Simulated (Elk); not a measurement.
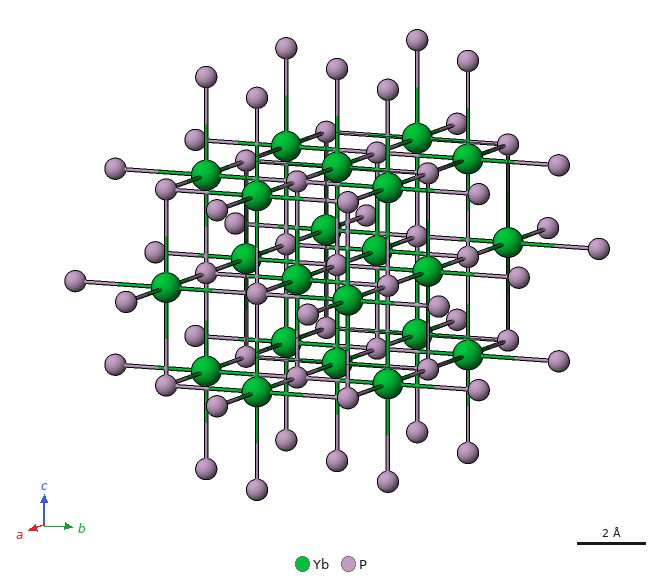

Drawn in the ball-and-stick manner and seen slightly off an axis. The structure is repeated 2×1×1 times; solid lines mark one conventional unit cell. A few atoms beyond the faces are included. Cell: a = 5.914 Å, b = 5.914 Å, c = 5.914 Å, α = 90.00°, β = 90.00°, γ = 90.00°.

State composition, symmetry and coordination.

- The solid is YbP.
- The structure has Fm-3m (No. 225) symmetry and a face-centred cubic lattice.
- Type of structure: rock salt (NaCl type).
- The cell has 8 atoms, namely 4 Yb, 4 P.
- Yb is coordinated by six P in an octahedral arrangement at about 3.0 Å. Each P is bonded to six Yb in an octahedral arrangement at about 3.0 Å.
- The bonds build a three-dimensional framework.

The model was built from a structure listed in the Materials Project. The cell was then strained or its atoms displaced on purpose. A calculation with Elk used it as input.

Timing: the Elk run behind this (2 atoms in its input) took 36 s of wall time on one thread of Arm Neoverse V1. Launch command: `OMP_NUM_THREADS=1 elk`. The host was shared with other jobs, which can slow a run.
